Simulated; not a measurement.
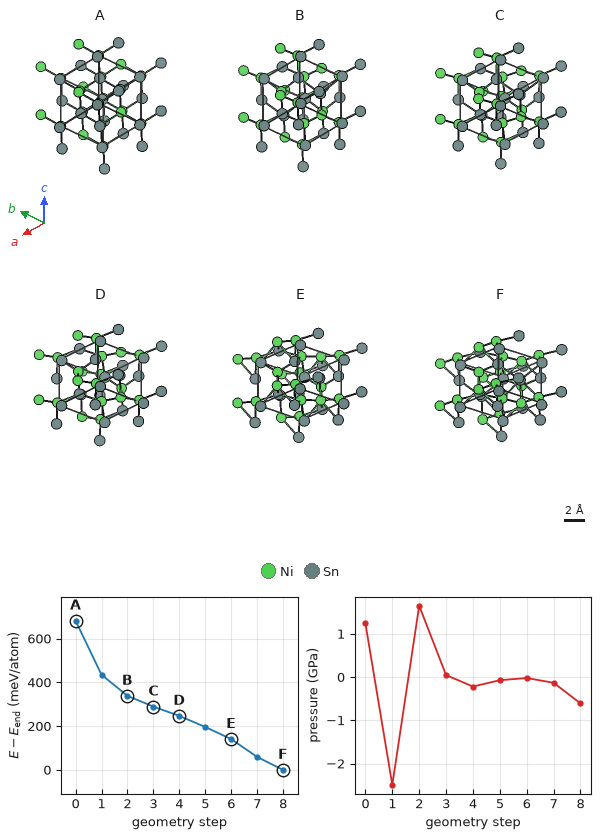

Frames of a relaxation of a crystal of NiSn (set up in R3m), marked on the history of the run. A ball-and-stick model of the cell of the calculation, seen from a free direction.

Case: 4 of 8 Sn sites taken by Ni, cell and atoms relaxed.

The calculation used an electronic-structure code, DFT PBEsol, scalar-relativistic, plane waves, PAW. Settings: plane-wave cutoff 420 eV; k-point mesh 6 × 6 × 6; occupations gaussian; smearing width 0.1 eV; collinear spin; cell and atoms relaxed; force threshold 0.015 eV/Å; at most 60 steps.

**Describe the path.**

The run was cut off at its time limit before the relaxation converged, so the last structure is only a point on the way. Over 8 geometry steps the energy falls by 682 meV per atom. Largest force component: 2.2 eV/Å at the start, 0.38 eV/Å at the end. The pressure goes from 1.24 to −0.61 GPa. The atom that moves furthest relative to the cell is a Ni atom (1.16 Å along [1 −1 −1]). Largest moves by element: Ni 1.16 Å, Sn 0.59 Å. The drawn cell changes as follows: a = b = c 5.773 → 5.475 Å (−5.2 %), α 90.0° → 98.5°, β 90.0° → 81.5°, γ 90.0° → 81.5°; the volume changes by −17.8 %. Some distances before and after: Ni–Sn 4.082 → 2.623 Å, Sn–Sn 2.500 → 2.895 Å, Ni–Ni 2.500 → 2.369 Å, Ni–Sn 2.500 → 2.561 Å. New near contacts form, among them: Ni–Sn (4.08 → 2.62 Å), Ni–Sn (4.08 → 2.64 Å). Among the angles between lasting bonds that change: Ni–Ni–Sn 109.5° → 64.1°, Ni–Ni–Sn 109.5° → 65.7°, Ni–Sn–Ni 109.5° → 138.0°. The space group stays R3m (No. 160). The program noted that the starting moments weren't kept. From step 0 to 2: a Sn atom moves most (0.35 Å), volume −7.0 %, energy −344 meV per atom. From step 2 to 3: a Ni atom moves most (0.17 Å), volume +1.4 %, energy −49.3 meV per atom. From step 3 to 4: a Ni atom moves most (0.17 Å), volume −0.9 %, energy −42.5 meV per atom. From step 4 to 6: a Ni atom moves most (0.33 Å), volume −3.8 %, energy −106 meV per atom. From step 6 to 8: a Ni atom moves most (0.31 Å), volume −8.7 %, energy −141 meV per atom.

The PBEsol cell relaxation behind this (8 atoms in its input) was stopped at its time limit after 13 min of wall time on one thread of Intel Xeon 6975P-C (Granite Rapids), with a peak memory of 1.1 GiB. The command was `dft run input.yaml --threads 1 --pin off --max-ram 2560MiB --backend cpu --events-out ev --progress --plain --runs-dir out`. The host was shared, and the program was a development build.
